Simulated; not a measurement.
**Run report: AlP, geometry relaxation (part 1 of 3)**

AlP (slab, 6 atoms in the cell), computed with DFT r2SCAN, scalar-relativistic, plane waves, PAW, no spin polarisation.

The structure derives from an entry of the Crystallography Open Database. The input holds or restrains some coordinates. It belongs to a series of runs on one base structure; here: clean slab, lower half held.

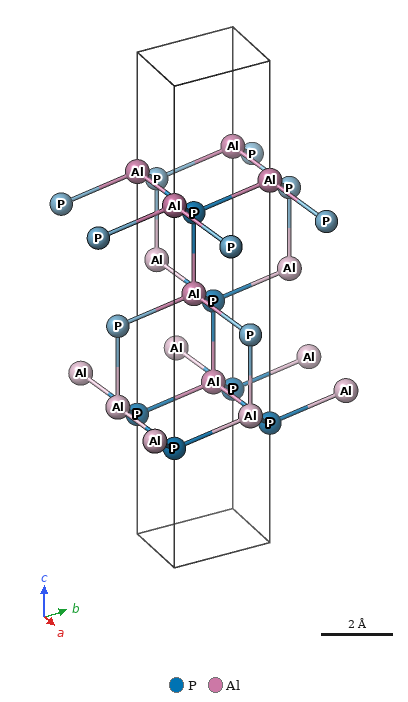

The input geometry (ball-and-stick view of the cell of the calculation, with the vacuum cut short, seen slightly off an axis; neighbours outside the cell are drawn fainter). An atom can appear more than once, as a periodic image. Near neighbours in the periodic cell (some may lie outside the picture): P has 3 Al at 2.37 Å; Al has 4 P at 2.37 Å; P has 4 Al at 2.37 Å; Al has 3 P at 2.37 Å.

**Input file**
```yaml
crystal:
  lattice:
    - [3.8738995426, 0.0, 0.0]
    - [-1.9369497713, 3.3548954156, 0.0]
    - [0.0, 0.0, 24.1168078956]
  atoms:
    - { symbol: P, position: [0.0, 0.0, 0.3524512878] }
    - { symbol: Al, position: [0.3333333333, 0.6666666667, 0.3852398905] }
    - { symbol: P, position: [0.3333333333, 0.6666666667, 0.4836056986] }
    - { symbol: Al, position: [0.6666666667, 0.3333333333, 0.5163943014] }
    - { symbol: P, position: [0.6666666667, 0.3333333333, 0.6147601095] }
    - { symbol: Al, position: [0.0, 0.0, 0.6475487122] }
basis:
  ecutwfc: 500
kpoints:
  mp_grid: { grid: [9, 9, 1] }
hamiltonian:
  xc: r2scan
scf:
  occupations: { method: gaussian, width: 0.05 }
output:
  forces: true
  eigenvalues: true
  write_density: true
  write_potential: true
  elf: true
  volumetric_format: npy
relax:
  adjacent_minimum: "off"
  f_tol: 0.03
  max_steps: 70
  constraints: [{ sites: [0, 1, 2] }]
efield:
  axis: 3
  dipole_correction: true
  ramp_width: 0.04
```

Hardware: 2 threads of Intel Xeon (Granite Rapids), 32 GiB of memory available, shared host.

Launch command:
```bash
dft run input.yaml --threads 2 --pin off --max-ram 5120MiB --backend cpu --events-out ev --progress --plain --runs-dir out
```

**Output**
```
Engine: dft, x86_64-unknown-linux-gnu
Pseudopotentials: kind: paw
Pseudopotential: P, paw, valence charge 5, recommended cutoff 500 eV (meta_gga), P.paw
Pseudopotential: Al, paw, valence charge 3, recommended cutoff 500 eV (meta_gga), Al.paw
Functional definition: r2SCAN
  parameter k0 = 0.174
  parameter k1 = 0.065
  parameter a1 = 4.9479
  exchange = r2scan_x(k0 = k0, k1 = k1, a1 = a1)
  correlation = r2scan_c
Crystal: 6 atoms, lattice volume = 313.435 Å³
Basis set: ecut = 500 eV, 7941 PW (Γ), exchange–correlation on 120×120×720 points (64 copies of the dense FFT grid, shifted against one another)
Bands: 18, of which v1, the nominal top of the filled ones, is band 12 counted from 1 (11 counted from 0)
Symmetry: 6 space group operations
Space group: P3m1 (ITA 156), of the structure as read, at distance tolerance 6.8e-5 Å
k-points: 12 of 81 (time reversal used)
Non-local potential: P, projectors of the file, l = 0: 2, l = 1: 2, l = 2: 2
Non-local potential: Al, projectors of the file, l = 0: 2, l = 1: 2, l = 2: 1
PAW form: soft (Blöchl's): semilocal exchange-correlation on the pseudo side does not see the compensation charge
PAW frozen core: P, regenerated for the run's functional (the file was generated under x = pbe(κ = 0.804, μ = 0.2195149727645171), c = pbe(β = 0.06672455060314922))
PAW frozen core: Al, regenerated for the run's functional (the file was generated under x = pbe(κ = 0.804, μ = 0.2195149727645171), c = pbe(β = 0.06672455060314922))
PAW one-centre angular grid: P, 302 points (default); XC on 160 Gauss nodes
PAW one-centre angular grid: Al, 302 points (default); XC on 160 Gauss nodes
Initial density: superposition of atomic densities (neutral atoms: chi_scale 0, normalization atom), corrected by the library's trained network
Initial wavefunctions: pseudopotential atomic-orbital guess
Functional: x = r2scan, c = r2scan; τ floored in thin density (d = 2e-4 eV/Å³)
SCF iter   1: F=—  HF=-3900.089192 eV  |F-HF|=—  |Δ(HF+E_count)|=         —  Δρ=4.04e-3  dr2=1.00e0  dr2_τ=3.42e-2  ethr=1.77e-3  p=0.208 e·Å  D=1.20e-1 V/Å  ΔV_dip=-2.90 eV  dr2_dipole=5.13e-1  V_vac-E_F(+/−)=3.46/6.36 eV  ⟨swp⟩=10.6  Hψ=1861  notcnv=0  defer=3
efield: sawtooth ramp at fractional position 0.9800 (placed from the atoms, in the widest stretch of the axis that holds none; the zero of the levels goes with the place), width 0.0400; the density the first Hamiltonian is built on has a dipole p = 0.208 e·Å; the dipole correction subtracts the counter field D = 1.20e-1 V/Å, which shifts the + side's vacuum level by -2.90 eV against the − side's; the planar-averaged density in the ramp window peaks in size at 1.0e-5 e/Å³
preconditioner: auto → LDOS  [insulator: Δε(μ)=0.162 eV  Ē_g=8.133 eV  σ=0.050 eV  W_gap=0.58  n_scr=12 (ndim 8)  ℏωp=10.3 eV  f_vac=0.525  D(μ)=1.71/eV (n_scr^D=6)  ε∞_Penn≈2.6  β→1.0]
SCF iter   2: F=—  HF=-3900.269015 eV  |F-HF|=—  |Δ(HF+E_count)|=   1.80e-1  Δρ=1.36e-2  dr2=1.40e1  dr2_τ=1.17e-2  ethr=1.77e-3  p=0.257 e·Å  D=1.48e-1 V/Å  ΔV_dip=-3.58 eV  dr2_dipole=8.16e0  V_vac-E_F(+/−)=3.14/6.72 eV  ⟨swp⟩=2.6  Hψ=372  notcnv=0  defer=14  recentre
SCF iter   3: F=—  HF=-3900.154085 eV  |F-HF|=—  |Δ(HF+E_count)|=   1.15e-1  Δρ=3.30e-3  dr2=6.99e-1  dr2_τ=2.02e-4  ethr=1.77e-3  p=0.210 e·Å  D=1.21e-1 V/Å  ΔV_dip=-2.93 eV  dr2_dipole=3.66e-1  V_vac-E_F(+/−)=3.45/6.38 eV  ⟨swp⟩=2.7  Hψ=249  notcnv=0  defer=14
SCF iter   4: F=—  HF=-3900.144192 eV  |F-HF|=—  |Δ(HF+E_count)|=   9.89e-3  Δρ=1.58e-3  dr2=1.02e-1  dr2_τ=1.16e-4  ethr=1.77e-3  p=0.217 e·Å  D=1.25e-1 V/Å  ΔV_dip=-3.02 eV  dr2_dipole=4.68e-2  V_vac-E_F(+/−)=3.43/6.45 eV  ⟨swp⟩=1.3  Hψ=317  notcnv=0  defer=13
SCF iter   5: F=—  HF=-3900.144002 eV  |F-HF|=—  |Δ(HF+E_count)|=   1.91e-4  Δρ=1.39e-3  dr2=1.55e-1  dr2_τ=1.04e-4  ethr=4.25e-4  p=0.219 e·Å  D=1.27e-1 V/Å  ΔV_dip=-3.06 eV  dr2_dipole=8.69e-2  V_vac-E_F(+/−)=3.39/6.44 eV  ⟨swp⟩=2.5  Hψ=238  notcnv=0  defer=14
SCF iter   6: F=—  HF=-3900.142864 eV  |F-HF|=—  |Δ(HF+E_count)|=   1.14e-3  Δρ=5.40e-4  dr2=1.95e-2  dr2_τ=2.58e-6  ethr=4.25e-4  p=0.217 e·Å  D=1.25e-1 V/Å  ΔV_dip=-3.03 eV  dr2_dipole=1.11e-2  V_vac-E_F(+/−)=3.40/6.43 eV  ⟨swp⟩=1.3  Hψ=206  notcnv=0  defer=14
SCF iter   7: F=—  HF=-3900.142668 eV  |F-HF|=—  |Δ(HF+E_count)|=   1.97e-4  Δρ=2.14e-4  dr2=4.34e-3  dr2_τ=4.50e-6  ethr=8.11e-5  p=0.215 e·Å  D=1.24e-1 V/Å  ΔV_dip=-2.99 eV  dr2_dipole=2.29e-3  V_vac-E_F(+/−)=3.41/6.41 eV  ⟨swp⟩=1.1  Hψ=216  notcnv=0  defer=14
SCF iter   8: F=—  HF=-3900.142691 eV  |F-HF|=—  |Δ(HF+E_count)|=   2.32e-5  Δρ=2.51e-4  dr2=5.67e-3  dr2_τ=2.13e-6  ethr=1.81e-5  p=0.214 e·Å  D=1.24e-1 V/Å  ΔV_dip=-2.99 eV  dr2_dipole=3.13e-3  V_vac-E_F(+/−)=3.42/6.40 eV  ⟨swp⟩=1.0  Hψ=202  notcnv=0  defer=14
SCF iter   9: F=—  HF=-3900.142661 eV  |F-HF|=—  |Δ(HF+E_count)|=   2.93e-5  Δρ=1.68e-4  dr2=2.43e-3  dr2_τ=7.82e-7  ethr=1.81e-5  p=0.214 e·Å  D=1.24e-1 V/Å  ΔV_dip=-2.98 eV  dr2_dipole=1.36e-3  V_vac-E_F(+/−)=3.42/6.40 eV  ⟨swp⟩=1.0  Hψ=202  notcnv=0  defer=14
SCF iter  10: F=—  HF=-3900.142639 eV  |F-HF|=—  |Δ(HF+E_count)|=   2.29e-5  Δρ=3.29e-5  dr2=5.57e-5  dr2_τ=3.45e-8  ethr=1.01e-5  p=0.215 e·Å  D=1.24e-1 V/Å  ΔV_dip=-2.99 eV  dr2_dipole=3.12e-5  V_vac-E_F(+/−)=3.42/6.41 eV  ⟨swp⟩=1.0  Hψ=202  notcnv=0  defer=14
SCF iter  11: F=-3900.142636 eV  HF=-3900.142636 eV  |F-HF|=5.56e-7  |Δ(HF+E_count)|=   2.15e-6  Δρ=6.93e-6  dr2=6.67e-7  dr2_τ=8.51e-10  ethr=9.38e-8  p=0.215 e·Å  D=1.24e-1 V/Å  ΔV_dip=-2.99 eV  dr2_dipole=1.27e-7  V_vac-E_F(+/−)=3.42/6.41 eV  ⟨swp⟩=21.3  Hψ=2444  notcnv=0
SCF 1 converged in 11 iterations: F = -3900.142636 eV  dr2 = 6.67e-7
  Residual-converged pass: ⟨swp⟩=1.2  Hψ=274  notcnv=0  max |occ|·‖R‖ = 7.1e-9 eV (tolerance 1.0e-8 eV)  dr2=6.67e-7  dr2_τ=8.51e-10  dr2_onsite=5.20e-9  max |Δocc| = 4.6e-10
  greatest PAW one-centre occupation: 0.793 electrons in one spin orbital (limit 2), on the P atom at site 0 (counted from 0), in its partial waves of l = 0
relax step   1: F+E_penalty+E_count = -3900.14263581 eV  Δ(F+E_penalty+E_count) = +0.000e0 eV  max|allowed force component| = 1.138e0 eV/Å  Δτ_max = 0.0000 Å  (11 SCF iters, dr2 threshold 2.25e-5 eV, accepted)
Initial density: handed on by an earlier stage of this run
Initial wavefunctions: those handed on with the density
SCF iter   1: F=—  HF=-3900.246959 eV  |F-HF|=—  |Δ(HF+E_count)|=         —  Δρ=4.97e-3  dr2=2.08e0  dr2_τ=2.12e-3  ethr=3.10e-3  p=0.215 e·Å  D=1.24e-1 V/Å  ΔV_dip=-2.99 eV  dr2_dipole=1.15e0  V_vac-E_F(+/−)=3.27/6.26 eV  ⟨swp⟩=3.1  Hψ=781  notcnv=0  defer=12
efield: sawtooth ramp at fractional position 0.9800 (handed on by an earlier solve), width 0.0400; the density the first Hamiltonian is built on has a dipole p = 0.215 e·Å; the dipole correction subtracts the counter field D = 1.24e-1 V/Å, which shifts the + side's vacuum level by -2.99 eV against the − side's; the planar-averaged density in the ramp window peaks in size at 1.9e-7 e/Å³
preconditioner: auto → LDOS  [insulator: Δε(μ)=0.058 eV  Ē_g=8.186 eV  σ=0.050 eV  W_gap=0.55  n_scr=12 (ndim 8)  ℏωp=10.3 eV  f_vac=0.530  D(μ)=1.32/eV (n_scr^D=6)  ε∞_Penn≈2.6  β→1.0]
SCF iter   2: F=—  HF=-3900.859509 eV  |F-HF|=—  |Δ(HF+E_count)|=   6.13e-1  Δρ=2.27e-2  dr2=3.72e1  dr2_τ=2.98e-2  ethr=3.10e-3  p=0.335 e·Å  D=1.94e-1 V/Å  ΔV_dip=-4.67 eV  dr2_dipole=2.17e1  V_vac-E_F(+/−)=2.52/7.19 eV  ⟨swp⟩=2.3  Hψ=372  notcnv=0  defer=15  recentre
SCF iter   3: F=—  HF=-3900.231654 eV  |F-HF|=—  |Δ(HF+E_count)|=   6.28e-1  Δρ=1.90e-3  dr2=2.62e-1  dr2_τ=4.55e-5  ethr=3.10e-3  p=0.227 e·Å  D=1.31e-1 V/Å  ΔV_dip=-3.16 eV  dr2_dipole=1.42e-1  V_vac-E_F(+/−)=3.26/6.43 eV  ⟨swp⟩=2.5  Hψ=313  notcnv=0  defer=14
SCF iter   4: F=—  HF=-3900.229127 eV  |F-HF|=—  |Δ(HF+E_count)|=   2.53e-3  Δρ=7.06e-4  dr2=2.52e-2  dr2_τ=2.36e-5  ethr=1.09e-3  p=0.232 e·Å  D=1.34e-1 V/Å  ΔV_dip=-3.23 eV  dr2_dipole=1.32e-2  V_vac-E_F(+/−)=3.24/6.47 eV  ⟨swp⟩=1.7  Hψ=320  notcnv=0  defer=12
SCF iter   5: F=—  HF=-3900.228183 eV  |F-HF|=—  |Δ(HF+E_count)|=   9.44e-4  Δρ=2.29e-4  dr2=2.01e-3  dr2_τ=7.34e-6  ethr=1.05e-4  p=0.231 e·Å  D=1.33e-1 V/Å  ΔV_dip=-3.21 eV  dr2_dipole=9.32e-4  V_vac-E_F(+/−)=3.26/6.47 eV  ⟨swp⟩=2.0  Hψ=319  notcnv=0  defer=12
SCF iter   6: F=—  HF=-3900.228177 eV  |F-HF|=—  |Δ(HF+E_count)|=   6.10e-6  Δρ=1.57e-4  dr2=1.47e-3  dr2_τ=1.01e-6  ethr=8.38e-6  p=0.231 e·Å  D=1.33e-1 V/Å  ΔV_dip=-3.21 eV  dr2_dipole=7.06e-4  V_vac-E_F(+/−)=3.25/6.47 eV  ⟨swp⟩=1.6  Hψ=237  notcnv=0  defer=12
SCF iter   7: F=—  HF=-3900.228168 eV  |F-HF|=—  |Δ(HF+E_count)|=   9.09e-6  Δρ=5.57e-5  dr2=1.44e-4  dr2_τ=1.83e-7  ethr=6.13e-6  p=0.231 e·Å  D=1.33e-1 V/Å  ΔV_dip=-3.21 eV  dr2_dipole=6.40e-5  V_vac-E_F(+/−)=3.25/6.47 eV  ⟨swp⟩=1.0  Hψ=205  notcnv=0  defer=12
SCF iter   8: F=-3900.228167 eV  HF=-3900.228171 eV  |F-HF|=4.35e-6  |Δ(HF+E_count)|=   3.45e-6  Δρ=1.38e-5  dr2=3.70e-6  dr2_τ=1.98e-8  ethr=3.37e-7  p=0.231 e·Å  D=1.33e-1 V/Å  ΔV_dip=-3.21 eV  dr2_dipole=1.34e-6  V_vac-E_F(+/−)=3.25/6.47 eV  ⟨swp⟩=20.3  Hψ=2407  notcnv=0
SCF 2 converged in 8 iterations: F = -3900.228167 eV  dr2 = 3.70e-6
  Residual-converged pass: ⟨swp⟩=1.0  Hψ=264  notcnv=0  max |occ|·‖R‖ = 6.9e-9 eV (tolerance 1.0e-8 eV)  dr2=3.70e-6  dr2_τ=1.98e-8  dr2_onsite=2.15e-8  max |Δocc| = 7.3e-11
relax step   2: F+E_penalty+E_count = -3900.22816695 eV  Δ(F+E_penalty+E_count) = -8.553e-2 eV  max|allowed force component| = 5.846e-1 eV/Å  Δτ_max = 0.1246 Å  (8 SCF iters, dr2 threshold 8.09e-5 eV, accepted)
iter 1 solved again at ethr=2.75e-3 eV; its pass at ethr=3.10e-3 eV (dr2=6.60e-1 eV) is discarded
SCF iter   1: F=—  HF=-3900.263608 eV  |F-HF|=—  |Δ(HF+E_count)|=         —  Δρ=3.03e-3  dr2=5.89e-1  dr2_τ=6.25e-3  ethr=2.75e-3  p=0.231 e·Å  D=1.33e-1 V/Å  ΔV_dip=-3.21 eV  dr2_dipole=2.98e-1  V_vac-E_F(+/−)=3.18/6.40 eV  ⟨swp⟩=1.0  Hψ=1045  notcnv=0  defer=14
efield: sawtooth ramp at fractional position 0.9800 (handed on by an earlier solve), width 0.0400; the density the first Hamiltonian is built on has a dipole p = 0.231 e·Å; the dipole correction subtracts the counter field D = 1.33e-1 V/Å, which shifts the + side's vacuum level by -3.21 eV against the − side's; the planar-averaged density in the ramp window peaks in size at 1.5e-7 e/Å³
preconditioner: auto → LDOS  [insulator: Δε(μ)=0.104 eV  Ē_g=8.158 eV  σ=0.050 eV  W_gap=0.66  n_scr=12 (ndim 8)  ℏωp=10.3 eV  f_vac=0.530  D(μ)=1.68/eV (n_scr^D=6)  ε∞_Penn≈2.6  β→1.0]
SCF iter   2: F=—  HF=-3900.641065 eV  |F-HF|=—  |Δ(HF+E_count)|=   3.77e-1  Δρ=1.85e-2  dr2=2.68e1  dr2_τ=2.04e-2  ethr=2.45e-3  p=0.313 e·Å  D=1.81e-1 V/Å  ΔV_dip=-4.35 eV  dr2_dipole=1.54e1  V_vac-E_F(+/−)=2.64/7.00 eV  ⟨swp⟩=2.8  Hψ=292  notcnv=0  defer=14  recentre
SCF iter   3: F=—  HF=-3900.259999 eV  |F-HF|=—  |Δ(HF+E_count)|=   3.81e-1  Δρ=2.15e-3  dr2=2.77e-1  dr2_τ=6.88e-5  ethr=2.45e-3  p=0.234 e·Å  D=1.35e-1 V/Å  ΔV_dip=-3.26 eV  dr2_dipole=1.41e-1  V_vac-E_F(+/−)=3.18/6.44 eV  ⟨swp⟩=2.2  Hψ=329  notcnv=0  defer=12
SCF iter   4: F=—  HF=-3900.255263 eV  |F-HF|=—  |Δ(HF+E_count)|=   4.74e-3  Δρ=7.66e-4  dr2=2.78e-2  dr2_τ=5.38e-5  ethr=1.16e-3  p=0.243 e·Å  D=1.40e-1 V/Å  ΔV_dip=-3.38 eV  dr2_dipole=1.50e-2  V_vac-E_F(+/−)=3.14/6.52 eV  ⟨swp⟩=2.1  Hψ=232  notcnv=0  defer=12
SCF iter   5: F=—  HF=-3900.254327 eV  |F-HF|=—  |Δ(HF+E_count)|=   9.36e-4  Δρ=2.80e-4  dr2=3.95e-3  dr2_τ=7.03e-6  ethr=1.16e-4  p=0.242 e·Å  D=1.40e-1 V/Å  ΔV_dip=-3.37 eV  dr2_dipole=2.07e-3  V_vac-E_F(+/−)=3.14/6.51 eV  ⟨swp⟩=2.3  Hψ=302  notcnv=0  defer=13
SCF iter   6: F=—  HF=-3900.254160 eV  |F-HF|=—  |Δ(HF+E_count)|=   1.68e-4  Δρ=1.17e-4  dr2=9.27e-5  dr2_τ=8.69e-7  ethr=1.65e-5  p=0.242 e·Å  D=1.40e-1 V/Å  ΔV_dip=-3.37 eV  dr2_dipole=7.72e-6  V_vac-E_F(+/−)=3.14/6.51 eV  ⟨swp⟩=1.7  Hψ=281  notcnv=0  defer=12
SCF iter   7: F=-3900.254161 eV  HF=-3900.254162 eV  |F-HF|=1.27e-6  |Δ(HF+E_count)|=   2.72e-6  Δρ=5.83e-5  dr2=1.64e-5  dr2_τ=2.15e-7  ethr=8.90e-8  p=0.242 e·Å  D=1.40e-1 V/Å  ΔV_dip=-3.37 eV  dr2_dipole=3.31e-6  V_vac-E_F(+/−)=3.14/6.51 eV  ⟨swp⟩=23.0  Hψ=2812  notcnv=0
SCF 3 converged in 7 iterations: F = -3900.254161 eV  dr2 = 1.64e-5
relax step   3: F+E_penalty+E_count = -3900.25416099 eV  Δ(F+E_penalty+E_count) = -2.599e-2 eV  max|allowed force component| = 7.541e-2 eV/Å  Δτ_max = 0.0690 Å  (7 SCF iters, dr2 threshold 2.14e-5 eV, accepted)
iter 1 solved again at ethr=8.68e-4 eV; its pass at ethr=3.10e-3 eV (dr2=2.08e-1 eV) is discarded
```
